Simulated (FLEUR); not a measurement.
System: Ni (space group Fm-3m).

How it was computed, with FLEUR MaX-R8.1 (later development tree): all-electron LAPW DFT, collinear spins; energies at scaled volumes of the given cell, shape and fractions fixed, counted from the fit's minimum, third-order Birch-Murnaghan fit. All runs: collinear spin.

k mesh 13×13×13; occupations Fermi–Dirac; smearing width 0.05 eV; potentials all electron.

Predict the energy against volume, with one curve for each functional. The cases: WC; LDA.

The fitted equilibrium volumes, smallest first, are LDA 10.026, WC 10.433 Å³/atom. The fitted bulk moduli, smallest first, are WC 229.7, LDA 257.6 GPa.

WC:
```
volume (Å³/atom)  energy (meV/atom)
            9.86              24.96
           10.07               9.57
           10.49               0.23
           10.91              14.45
           11.12              28.74
```

LDA:
```
volume (Å³/atom)  energy (meV/atom)
            9.86               2.22
           10.07               0.18
           10.49              15.87
           10.91              53.13
           11.12              78.26
```

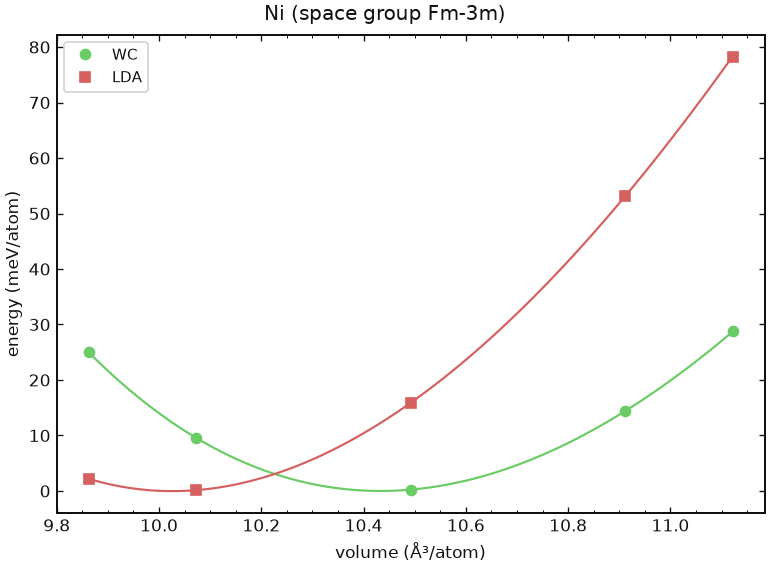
